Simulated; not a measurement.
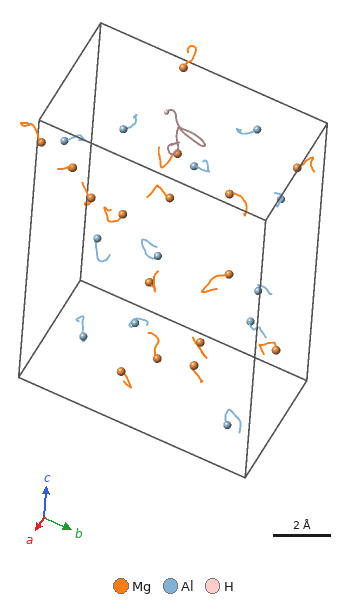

A Born-Oppenheimer molecular dynamics run of a 29-atom cell of Mg16Al12H, 120 fs long. It starts from the last geometry of an earlier run, with fresh velocities. Lines trace each atom's path, in the colour of its element; spheres stand at the starting positions. Seen from a free direction in the simulation cell.

All numbers below come from an electronic-structure code, DFT PBEsol, scalar-relativistic, plane waves, PAW. Settings: plane-wave cutoff 420 eV; k-point mesh 1 × 1 × 1; Fermi-Dirac smearing 0.05 eV; low-accuracy preset; Langevin thermostat (NVT); set temperature 2400 K; time step 0.75 fs; friction 0.01 per fs.

What do the traces tell about the motion?

Answer. In the second half of the run the atoms are, in the root-mean-square, this far from where they began (common drift taken out): H 1.97 Å, Mg 0.80 Å, Al 0.61 Å. Against the typical shortest distance between atoms in the first frame, about 2.6 Å these are large excursions, but over 120 fs one can't yet tell strong vibration from the start of diffusion.

Limits of the set-up: the program's low-accuracy preset was used.

Cost: the PBEsol dynamics run behind this (29 atoms in its input) took 11 min of wall time on one thread of Intel Xeon Platinum 8175M (Skylake/Cascade Lake). Command: `dft run input.yaml --threads 1 --pin off --max-ram 3072MiB --backend cpu --events-out ev --progress --plain --runs-dir out`. The host was shared, so the time is rough. The program was a development build.
